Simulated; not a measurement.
## Geometry relaxation, with input and output: PdTe2 (part 1 of 2)

System: PdTe2 (P-3m1, 3 atoms in the cell).
Method: DFT, PBE, dispersion d3bj, plane waves, PAW, no spin polarisation.

The structure derives from an entry of the Crystallography Open Database. The run did not end well.

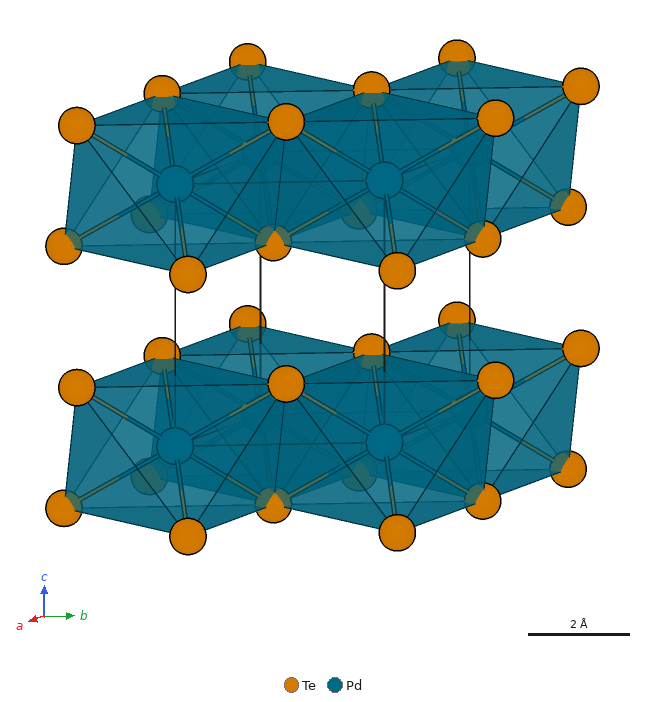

Fig. 1: The input geometry (polyhedral view of the cell of the calculation, seen slightly off an axis; polyhedra are completed across the faces of the cell).

**The input**
```yaml
crystal:
  lattice:
    - [4.1726900457, 0.0, 0.0]
    - [-2.0863450228, 3.6136555817, 0.0]
    - [0.0, 0.0, 5.2669201742]
  atoms:
    - { symbol: Te, position: [0.3333333333, 0.6666666667, 0.26849257] }
    - { symbol: Te, position: [0.6666666667, 0.3333333333, 0.73150743] }
    - { symbol: Pd, position: [0.0, 0.0, 0.0] }
basis:
  ecutwfc: 240.0
kpoints:
  mp_grid: { grid: [12, 12, 8] }
hamiltonian:
  xc: pbe
  dispersion: d3bj
scf:
  occupations: { method: fermi_dirac, width: 0.15 }
output:
  forces: true
  stress: true
  eigenvalues: true
relax:
  adjacent_minimum: "off"
  f_tol: 0.01
  max_steps: 30
  cell: { stress_tol: 0.1, fix: [volume] }
```

Launch command:
```bash
dft run input.yaml --threads 1 --pin off --max-ram 2560MiB --backend cpu --events-out ev --progress --plain --runs-dir out
```

**Log**
```
Warning: basis.ecutwfc = 240 eV is below the records' recommended 420 eV, and the density's cutoff is lower with it unless basis.ecutrho_ratio is high enough to keep the records' density cutoff: compare with a run at a higher cutoff
band count auto-derived: 31 (N_el = 50.0; filled up to band 25; 30 by the electrons, moments and atoms)
Engine: dft, x86_64-unknown-linux-gnu
Pseudopotentials: kind: paw
Pseudopotential: Te, paw, valence charge 16, recommended cutoff 420 eV (normal), Te.paw
Pseudopotential: Pd, paw, valence charge 18, recommended cutoff 420 eV (normal), Pd.paw
Functional definition: PBE
  parameter kappa = 0.804
  parameter beta = 0.06672455060314922
  exchange = pbe_x(kappa = kappa, mu = beta*pi^2/3)
  correlation = pbe_c(beta = beta)
Crystal: 3 atoms, lattice volume = 79.418 Å³
Basis set: ecut = 240 eV, 673 PW (Γ), exchange–correlation on 48×48×54 points (8 copies of the dense FFT grid, shifted against one another)
Bands: 31, of which v1, the nominal top of the filled ones, is band 25 counted from 1 (24 counted from 0)
Symmetry: 12 space group operations
Space group: P-3m1 (ITA 164), of the structure as read, at distance tolerance 4.3e-5 Å
k-points: 131 of 1152
Non-local potential: Te, projectors of the file, l = 0: 2, l = 1: 2, l = 2: 2, l = 3: 2
Non-local potential: Pd, projectors of the file, l = 0: 2, l = 1: 2, l = 2: 2, l = 3: 1
PAW form: soft (Blöchl's): semilocal exchange-correlation on the pseudo side does not see the compensation charge
PAW one-centre angular grid: Te, 590 points (default); XC on 64 Gauss nodes
PAW one-centre angular grid: Pd, 590 points (default); XC on 64 Gauss nodes
Initial density: superposition of atomic densities (neutral atoms: chi_scale 0, normalization atom), corrected by the library's trained network
Initial wavefunctions: pseudopotential atomic-orbital guess
Functional: x = pbe(κ = 0.804, μ = 0.2195149727645171), c = pbe(β = 0.06672455060314922)
SCF iter   1: F=—  HF=-20929.974650 eV  |F-HF|=—  |Δ(HF+E_count)|=         —  Δρ=3.56e-2  dr2=5.94e-1  ethr=1.77e-3  ⟨swp⟩=5.6  Hψ=15875  notcnv=0
preconditioner: auto → LDOS  [metal: Δε(μ)=0.007 eV  Ē_g=8.877 eV  σ=0.150 eV  W_gap=0.01  n_scr=22 (ndim 8)  ℏωp=19.5 eV  f_vac=0.016  D(μ)=1.57/eV (n_scr^D=8)  β→1.0]
SCF iter   2: F=—  HF=-20929.893638 eV  |F-HF|=—  |Δ(HF+E_count)|=   8.10e-2  Δρ=2.68e-2  dr2=5.03e-1  ethr=1.19e-3  ⟨swp⟩=2.0  Hψ=9170  notcnv=0
SCF iter   3: F=—  HF=-20929.744605 eV  |F-HF|=—  |Δ(HF+E_count)|=   1.49e-1  Δρ=1.96e-3  dr2=2.52e-3  ethr=1.01e-3  ⟨swp⟩=2.0  Hψ=7991  notcnv=0
SCF iter   4: F=—  HF=-20929.744098 eV  |F-HF|=—  |Δ(HF+E_count)|=   5.07e-4  Δρ=9.13e-4  dr2=9.03e-4  ethr=5.03e-6  ⟨swp⟩=2.0  Hψ=8016  notcnv=0
SCF iter   5: F=—  HF=-20929.743829 eV  |F-HF|=—  |Δ(HF+E_count)|=   2.70e-4  Δρ=1.65e-4  dr2=2.55e-5  ethr=1.81e-6  ⟨swp⟩=2.0  Hψ=6794  notcnv=0
SCF iter   6: F=—  HF=-20929.743793 eV  |F-HF|=—  |Δ(HF+E_count)|=   3.59e-5  Δρ=2.56e-5  dr2=3.59e-7  ethr=5.09e-8  ⟨swp⟩=2.3  Hψ=5741  notcnv=0
SCF iter   7: F=-20929.743793 eV  HF=-20929.743793 eV  |F-HF|=3.29e-8  |Δ(HF+E_count)|=   1.73e-7  Δρ=6.01e-6  dr2=1.68e-8  ethr=2.00e-10  ⟨swp⟩=5.1  Hψ=15837  notcnv=0
SCF 1 converged in 7 iterations: F = -20929.743793 eV  dr2 = 1.68e-8
  greatest PAW one-centre occupation: 1.015 electrons in one spin orbital (limit 2), on the Pd atom at site 2 (counted from 0), in its partial waves of l = 1
relax step   1: F+E_penalty+E_count = -20929.74379292 eV  Δ(F+E_penalty+E_count) = +0.000e0 eV  max|allowed force component| = 1.109e-1 eV/Å  Δτ_max = 0.0000 Å  P = -6.337 GPa  Ω = 79.418 Å³  fix = [volume]  reactions: volume -6.337 GPa  (7 SCF iters, dr2 threshold 1.00e-7 eV, accepted)
Basis set: ecut = 240 eV, 685 PW (Γ), exchange–correlation on 48×48×54 points (8 copies of the dense FFT grid, shifted against one another)
Initial density: handed on by an earlier stage of this run
Initial wavefunctions: those handed on with the density
iter 1 solved again at ethr=8.61e-6 eV; its pass at ethr=3.10e-3 eV (dr2=4.31e-3 eV) is discarded
SCF iter   1: F=—  HF=-20929.741449 eV  |F-HF|=—  |Δ(HF+E_count)|=         —  Δρ=2.46e-3  dr2=4.10e-3  ethr=8.61e-6  ⟨swp⟩=1.0  Hψ=19306  notcnv=0
preconditioner: auto → LDOS  [metal: Δε(μ)=0.001 eV  Ē_g=9.010 eV  σ=0.150 eV  W_gap=0.00  n_scr=22 (ndim 8)  ℏωp=19.5 eV  f_vac=0.014  D(μ)=1.59/eV (n_scr^D=8)  β→1.0]
SCF iter   2: F=—  HF=-20929.741268 eV  |F-HF|=—  |Δ(HF+E_count)|=   1.81e-4  Δρ=1.43e-3  dr2=1.61e-3  ethr=8.21e-6  ⟨swp⟩=2.0  Hψ=7203  notcnv=0
SCF iter   3: F=—  HF=-20929.740946 eV  |F-HF|=—  |Δ(HF+E_count)|=   3.22e-4  Δρ=1.47e-4  dr2=1.82e-5  ethr=3.23e-6  ⟨swp⟩=3.0  Hψ=7725  notcnv=0
SCF iter   4: F=—  HF=-20929.740975 eV  |F-HF|=—  |Δ(HF+E_count)|=   2.89e-5  Δρ=4.35e-5  dr2=1.54e-6  ethr=3.64e-8  ⟨swp⟩=2.0  Hψ=6816  notcnv=0
SCF iter   5: F=-20929.740975 eV  HF=-20929.740975 eV  |F-HF|=1.03e-7  |Δ(HF+E_count)|=   1.25e-7  Δρ=1.40e-5  dr2=1.78e-7  ethr=6.00e-10  ⟨swp⟩=5.3  Hψ=15828  notcnv=0
SCF 2 converged in 5 iterations: F = -20929.740975 eV  dr2 = 1.78e-7
  greatest PAW one-centre occupation: 1.016 electrons in one spin orbital (limit 2), on the Pd atom at site 2 (counted from 0), in its partial waves of l = 1
relax step   2: F+E_penalty+E_count = -20929.74097504 eV  Δ(F+E_penalty+E_count) = +2.818e-3 eV  max|allowed force component| = 5.679e-2 eV/Å  Δτ_max = 0.0354 Å  P = -5.809 GPa  Ω = 79.418 Å³  energy of the carried Pulay correction = -1.842e-14 eV  fix = [volume]  (5 SCF iters, dr2 threshold 3.00e-7 eV, rejected (line search))
[... from here on the SCF iterations and repeated set-up lines of each step are left out, up to the last step ...]
SCF 3 converged in 7 iterations: F = -20929.746171 eV  dr2 = 8.58e-11
relax step   3: F+E_penalty+E_count = -20929.74617086 eV  Δ(F+E_penalty+E_count) = -2.378e-3 eV  max|allowed force component| = 2.624e-2 eV/Å  Δτ_max = 0.0172 Å  P = -6.107 GPa  Ω = 79.418 Å³  energy of the carried Pulay correction = +1.228e-14 eV  fix = [volume]  reactions: volume -6.107 GPa  (7 SCF iters, accepted)
SCF 4 converged in 4 iterations: F = -20929.746361 eV  dr2 = 4.49e-8
relax step   4: F+E_penalty+E_count = -20929.74636149 eV  Δ(F+E_penalty+E_count) = -1.906e-4 eV  max|allowed force component| = 4.170e-4 eV/Å  Δτ_max = 0.0054 Å  P = -6.022 GPa  Ω = 79.418 Å³  energy of the carried Pulay correction = +1.167e-12 eV  fix = [volume]  reactions: volume -6.022 GPa  (4 SCF iters, dr2 threshold 1.52e-7 eV, accepted)
SCF 5 converged in 5 iterations: F = -20929.732770 eV  dr2 = 5.82e-11
relax step   5: F+E_penalty+E_count = -20929.73277027 eV  Δ(F+E_penalty+E_count) = +1.359e-2 eV  max|allowed force component| = 2.605e-4 eV/Å  Δτ_max = 0.0000 Å  P = -6.002 GPa  Ω = 79.418 Å³  fix = [volume]  reactions: volume -6.002 GPa  stress off target by 4.36e-1 GPa on what of the cell is left free  SCF on the basis re-selected at this cell (its energy is not comparable with the rows above)  (5 SCF iters)
SCF 6 converged in 3 iterations: F = -20929.732793 eV  dr2 = 6.43e-8
relax step   6: F+E_penalty+E_count = -20929.73279309 eV  Δ(F+E_penalty+E_count) = -2.282e-5 eV  max|allowed force component| = 7.049e-4 eV/Å  Δτ_max = 0.0003 Å  P = -5.989 GPa  Ω = 79.418 Å³  energy of the carried Pulay correction = -1.212e-4 eV  fix = [volume]  reactions: volume -5.989 GPa  (3 SCF iters, dr2 threshold 3.00e-7 eV, accepted)
SCF 7 converged in 6 iterations: F = -20929.730899 eV  dr2 = 1.31e-11
relax step   7: F+E_penalty+E_count = -20929.73089873 eV  Δ(F+E_penalty+E_count) = +1.894e-3 eV  max|allowed force component| = 5.902e-4 eV/Å  Δτ_max = 0.0000 Å  P = -5.987 GPa  Ω = 79.418 Å³  fix = [volume]  reactions: volume -5.987 GPa  stress off target by 4.27e-1 GPa on what of the cell is left free  SCF on the basis re-selected at this cell (its energy is not comparable with the rows above)  (6 SCF iters)
SCF 8 converged in 3 iterations: F = -20929.730820 eV  dr2 = 7.37e-8
relax step   8: F+E_penalty+E_count = -20929.73081989 eV  Δ(F+E_penalty+E_count) = +7.884e-5 eV  max|allowed force component| = 1.622e-4 eV/Å  Δτ_max = 0.0001 Å  P = -5.980 GPa  Ω = 79.418 Å³  energy of the carried Pulay correction = -2.169e-4 eV  fix = [volume]  reactions: volume -5.980 GPa  (3 SCF iters, dr2 threshold 3.00e-7 eV, accepted)
SCF 9 converged in 5 iterations: F = -20929.728293 eV  dr2 = 4.58e-11
relax step   9: F+E_penalty+E_count = -20929.72829302 eV  Δ(F+E_penalty+E_count) = +2.527e-3 eV  max|allowed force component| = 9.194e-4 eV/Å  Δτ_max = 0.0000 Å  P = -5.968 GPa  Ω = 79.418 Å³  fix = [volume]  reactions: volume -5.968 GPa  stress off target by 3.86e-1 GPa on what of the cell is left free  SCF on the basis re-selected at this cell (its energy is not comparable with the rows above)  (5 SCF iters)
SCF 10 converged in 3 iterations: F = -20929.728254 eV  dr2 = 5.04e-8
relax step  10: F+E_penalty+E_count = -20929.72825447 eV  Δ(F+E_penalty+E_count) = +3.854e-5 eV  max|allowed force component| = 9.555e-5 eV/Å  Δτ_max = 0.0002 Å  P = -5.957 GPa  Ω = 79.418 Å³  energy of the carried Pulay correction = -1.514e-4 eV  fix = [volume]  reactions: volume -5.957 GPa  (3 SCF iters, dr2 threshold 3.00e-7 eV, accepted)
SCF 11 converged in 5 iterations: F = -20929.731381 eV  dr2 = 1.99e-11
relax step  11: F+E_penalty+E_count = -20929.73138051 eV  Δ(F+E_penalty+E_count) = -3.126e-3 eV  max|allowed force component| = 5.988e-4 eV/Å  Δτ_max = 0.0000 Å  P = -5.952 GPa  Ω = 79.418 Å³  fix = [volume]  reactions: volume -5.952 GPa  stress off target by 3.60e-1 GPa on what of the cell is left free  SCF on the basis re-selected at this cell (its energy is not comparable with the rows above)  (5 SCF iters)
SCF 12 converged in 3 iterations: F = -20929.731319 eV  dr2 = 4.56e-8
relax step  12: F+E_penalty+E_count = -20929.73131869 eV  Δ(F+E_penalty+E_count) = +6.182e-5 eV  max|allowed force component| = 3.378e-5 eV/Å  Δτ_max = 0.0002 Å  P = -5.941 GPa  Ω = 79.418 Å³  energy of the carried Pulay correction = -1.600e-4 eV  fix = [volume]  reactions: volume -5.941 GPa  (3 SCF iters, dr2 threshold 3.00e-7 eV, accepted)
SCF 13 converged in 5 iterations: F = -20929.727479 eV  dr2 = 8.10e-11
relax step  13: F+E_penalty+E_count = -20929.72747946 eV  Δ(F+E_penalty+E_count) = +3.839e-3 eV  max|allowed force component| = 3.918e-5 eV/Å  Δτ_max = 0.0000 Å  P = -5.936 GPa  Ω = 79.418 Å³  fix = [volume]  reactions: volume -5.936 GPa  stress off target by 3.06e-1 GPa on what of the cell is left free  SCF on the basis re-selected at this cell (its energy is not comparable with the rows above)  (5 SCF iters)
SCF 14 converged in 3 iterations: F = -20929.727502 eV  dr2 = 3.54e-8
relax step  14: F+E_penalty+E_count = -20929.72750205 eV  Δ(F+E_penalty+E_count) = -2.259e-5 eV  max|allowed force component| = 5.561e-5 eV/Å  Δτ_max = 0.0000 Å  P = -5.928 GPa  Ω = 79.418 Å³  energy of the carried Pulay correction = -4.844e-5 eV  fix = [volume]  reactions: volume -5.928 GPa  (3 SCF iters, dr2 threshold 2.35e-7 eV, accepted)
SCF 15 converged in 5 iterations: F = -20929.732455 eV  dr2 = 1.38e-11
relax step  15: F+E_penalty+E_count = -20929.73245481 eV  Δ(F+E_penalty+E_count) = -4.953e-3 eV  max|allowed force component| = 1.084e-3 eV/Å  Δτ_max = 0.0000 Å  P = -5.935 GPa  Ω = 79.418 Å³  fix = [volume]  reactions: volume -5.935 GPa  stress off target by 2.83e-1 GPa on what of the cell is left free  SCF on the basis re-selected at this cell (its energy is not comparable with the rows above)  (5 SCF iters)
SCF 16 converged in 3 iterations: F = -20929.732479 eV  dr2 = 2.93e-8
relax step  16: F+E_penalty+E_count = -20929.73247861 eV  Δ(F+E_penalty+E_count) = -2.380e-5 eV  max|allowed force component| = 1.012e-3 eV/Å  Δτ_max = 0.0001 Å  P = -5.927 GPa  Ω = 79.418 Å³  energy of the carried Pulay correction = -3.678e-5 eV  fix = [volume]  reactions: volume -5.927 GPa  (3 SCF iters, dr2 threshold 2.00e-7 eV, accepted)
SCF 17 converged in 5 iterations: F = -20929.728686 eV  dr2 = 2.28e-11
relax step  17: F+E_penalty+E_count = -20929.72868620 eV  Δ(F+E_penalty+E_count) = +3.792e-3 eV  max|allowed force component| = 2.355e-4 eV/Å  Δτ_max = 0.0000 Å  P = -5.918 GPa  Ω = 79.418 Å³  fix = [volume]  reactions: volume -5.918 GPa  stress off target by 2.71e-1 GPa on what of the cell is left free  SCF on the basis re-selected at this cell (its energy is not comparable with the rows above)  (5 SCF iters)
SCF 18 converged in 3 iterations: F = -20929.728696 eV  dr2 = 2.68e-8
relax step  18: F+E_penalty+E_count = -20929.72869630 eV  Δ(F+E_penalty+E_count) = -1.010e-5 eV  max|allowed force component| = 1.585e-4 eV/Å  Δτ_max = 0.0001 Å  P = -5.910 GPa  Ω = 79.418 Å³  energy of the carried Pulay correction = -4.545e-5 eV  fix = [volume]  reactions: volume -5.910 GPa  (3 SCF iters, dr2 threshold 1.83e-7 eV, accepted)
SCF 19 converged in 5 iterations: F = -20929.725603 eV  dr2 = 2.43e-11
relax step  19: F+E_penalty+E_count = -20929.72560276 eV  Δ(F+E_penalty+E_count) = +3.094e-3 eV  max|allowed force component| = 3.818e-4 eV/Å  Δτ_max = 0.0000 Å  P = -5.904 GPa  Ω = 79.418 Å³  fix = [volume]  reactions: volume -5.904 GPa  stress off target by 2.49e-1 GPa on what of the cell is left free  SCF on the basis re-selected at this cell (its energy is not comparable with the rows above)  (5 SCF iters)
SCF 20 converged in 3 iterations: F = -20929.725608 eV  dr2 = 2.24e-8
relax step  20: F+E_penalty+E_count = -20929.72560792 eV  Δ(F+E_penalty+E_count) = -5.160e-6 eV  max|allowed force component| = 2.970e-4 eV/Å  Δτ_max = 0.0001 Å  P = -5.897 GPa  Ω = 79.418 Å³  energy of the carried Pulay correction = -4.167e-5 eV  fix = [volume]  reactions: volume -5.897 GPa  (3 SCF iters, dr2 threshold 1.55e-7 eV, accepted)
SCF 21 converged in 5 iterations: F = -20929.720399 eV  dr2 = 4.30e-11
relax step  21: F+E_penalty+E_count = -20929.72039944 eV  Δ(F+E_penalty+E_count) = +5.208e-3 eV  max|allowed force component| = 1.129e-4 eV/Å  Δτ_max = 0.0000 Å  P = -5.884 GPa  Ω = 79.418 Å³  fix = [volume]  reactions: volume -5.884 GPa  stress off target by 2.13e-1 GPa on what of the cell is left free  SCF on the basis re-selected at this cell (its energy is not comparable with the rows above)  (5 SCF iters)
SCF 22 converged in 3 iterations: F = -20929.720434 eV  dr2 = 1.65e-8
relax step  22: F+E_penalty+E_count = -20929.72043371 eV  Δ(F+E_penalty+E_count) = -3.426e-5 eV  max|allowed force component| = 4.248e-5 eV/Å  Δτ_max = 0.0000 Å  P = -5.878 GPa  Ω = 79.418 Å³  energy of the carried Pulay correction = -2.074e-7 eV  fix = [volume]  reactions: volume -5.878 GPa  (3 SCF iters, dr2 threshold 1.14e-7 eV, accepted)
SCF 23 converged in 5 iterations: F = -20929.722423 eV  dr2 = 9.77e-12
relax step  23: F+E_penalty+E_count = -20929.72242256 eV  Δ(F+E_penalty+E_count) = -1.989e-3 eV  max|allowed force component| = 8.230e-4 eV/Å  Δτ_max = 0.0000 Å  P = -5.879 GPa  Ω = 79.418 Å³  fix = [volume]  reactions: volume -5.879 GPa  stress off target by 1.98e-1 GPa on what of the cell is left free  SCF on the basis re-selected at this cell (its energy is not comparable with the rows above)  (5 SCF iters)
SCF 24 converged in 3 iterations: F = -20929.722458 eV  dr2 = 1.39e-8
relax step  24: F+E_penalty+E_count = -20929.72245802 eV  Δ(F+E_penalty+E_count) = -3.546e-5 eV  max|allowed force component| = 7.275e-4 eV/Å  Δτ_max = 0.0001 Å  P = -5.873 GPa  Ω = 79.418 Å³  energy of the carried Pulay correction = +5.743e-6 eV  fix = [volume]  reactions: volume -5.873 GPa  (3 SCF iters, dr2 threshold 9.79e-8 eV, accepted)
SCF 25 converged in 5 iterations: F = -20929.728901 eV  dr2 = 1.72e-11
relax step  25: F+E_penalty+E_count = -20929.72890085 eV  Δ(F+E_penalty+E_count) = -6.443e-3 eV  max|allowed force component| = 5.604e-4 eV/Å  Δτ_max = 0.0000 Å  P = -5.878 GPa  Ω = 79.418 Å³  fix = [volume]  reactions: volume -5.878 GPa  stress off target by 1.89e-1 GPa on what of the cell is left free  SCF on the basis re-selected at this cell (its energy is not comparable with the rows above)  (5 SCF iters)
SCF 26 converged in 3 iterations: F = -20929.728927 eV  dr2 = 1.24e-8
relax step  26: F+E_penalty+E_count = -20929.72892700 eV  Δ(F+E_penalty+E_count) = -2.615e-5 eV  max|allowed force component| = 4.492e-4 eV/Å  Δτ_max = 0.0001 Å  P = -5.873 GPa  Ω = 79.418 Å³  energy of the carried Pulay correction = -8.964e-7 eV  fix = [volume]  reactions: volume -5.873 GPa  (3 SCF iters, dr2 threshold 8.90e-8 eV, accepted)
SCF 27 converged in 5 iterations: F = -20929.730159 eV  dr2 = 2.06e-11
relax step  27: F+E_penalty+E_count = -20929.73015852 eV  Δ(F+E_penalty+E_count) = -1.232e-3 eV  max|allowed force component| = 5.532e-4 eV/Å  Δτ_max = 0.0000 Å  P = -5.873 GPa  Ω = 79.418 Å³  fix = [volume]  reactions: volume -5.873 GPa  stress off target by 1.65e-1 GPa on what of the cell is left free  SCF on the basis re-selected at this cell (its energy is not comparable with the rows above)  (5 SCF iters)
SCF 28 converged in 3 iterations: F = -20929.730190 eV  dr2 = 9.58e-9
relax step  28: F+E_penalty+E_count = -20929.73019048 eV  Δ(F+E_penalty+E_count) = -3.196e-5 eV  max|allowed force component| = 4.377e-4 eV/Å  Δτ_max = 0.0001 Å  P = -5.868 GPa  Ω = 79.418 Å³  energy of the carried Pulay correction = +1.117e-5 eV  fix = [volume]  reactions: volume -5.868 GPa  (3 SCF iters, dr2 threshold 6.84e-8 eV, accepted)
SCF 29 converged in 5 iterations: F = -20929.722004 eV  dr2 = 2.67e-11
relax step  29: F+E_penalty+E_count = -20929.72200364 eV  Δ(F+E_penalty+E_count) = +8.187e-3 eV  max|allowed force component| = 5.325e-4 eV/Å  Δτ_max = 0.0000 Å  P = -5.862 GPa  Ω = 79.418 Å³  fix = [volume]  reactions: volume -5.862 GPa  stress off target by 1.64e-1 GPa on what of the cell is left free  SCF on the basis re-selected at this cell (its energy is not comparable with the rows above)  (5 SCF iters)
SCF 30 converged in 5 iterations: F = -20929.722021 eV  dr2 = 3.14e-11
relax step  30: F+E_penalty+E_count = -20929.72202056 eV  Δ(F+E_penalty+E_count) = -1.692e-5 eV  max|allowed force component| = 3.851e-4 eV/Å  Δτ_max = 0.0001 Å  P = -5.858 GPa  Ω = 79.418 Å³  energy of the carried Pulay correction = -3.518e-6 eV  fix = [volume]  reactions: volume -5.858 GPa  (5 SCF iters, accepted)
iter 1 solved again at ethr=5.09e-8 eV; its pass at ethr=3.10e-3 eV (dr2=2.54e-5 eV) is discarded
SCF iter   1: F=—  HF=-20929.726350 eV  |F-HF|=—  |Δ(HF+E_count)|=         —  Δρ=2.24e-5  dr2=1.96e-7  ethr=5.09e-8  ⟨swp⟩=3.0  Hψ=25250  notcnv=0
SCF iter   2: F=—  HF=-20929.726360 eV  |F-HF|=—  |Δ(HF+E_count)|=   9.68e-6  Δρ=1.45e-5  dr2=1.46e-7  ethr=3.91e-10  ⟨swp⟩=2.0  Hψ=7374  notcnv=0
SCF iter   3: F=—  HF=-20929.726360 eV  |F-HF|=—  |Δ(HF+E_count)|=   4.77e-8  Δρ=1.73e-6  dr2=1.91e-9  ethr=2.91e-10  ⟨swp⟩=2.0  Hψ=7214  notcnv=0
SCF iter   4: F=—  HF=-20929.726360 eV  |F-HF|=—  |Δ(HF+E_count)|=  1.24e-10  Δρ=5.25e-7  dr2=2.86e-10  ethr=3.83e-12  ⟨swp⟩=2.0  Hψ=7370  notcnv=0
SCF iter   5: F=-20929.726360 eV  HF=-20929.726360 eV  |F-HF|=0.00e0  |Δ(HF+E_count)|=  8.00e-11  Δρ=9.89e-8  dr2=6.91e-12  ethr=1.00e-12  ⟨swp⟩=4.0  Hψ=12539  notcnv=0
SCF 31 converged in 5 iterations: F = -20929.726360 eV  dr2 = 6.91e-12
relax step  31: F+E_penalty+E_count = -20929.72636008 eV  Δ(F+E_penalty+E_count) = -4.340e-3 eV  max|allowed force component| = 1.585e-4 eV/Å  Δτ_max = 0.0000 Å  P = -5.865 GPa  Ω = 79.418 Å³  fix = [volume]  reactions: volume -5.865 GPa  stress off target by 1.61e-1 GPa on what of the cell is left free  SCF on the basis re-selected at this cell (its energy is not comparable with the rows above)  (5 SCF iters)
```

Timing: a run of the PBE+D3(BJ) fixed-volume relaxation behind this (3 atoms in its input) lasted 1.7 min of wall time on one thread of Intel Xeon 6975P-C (Granite Rapids), with a peak memory of 0.46 GiB. The host was shared, and the program was a development build.
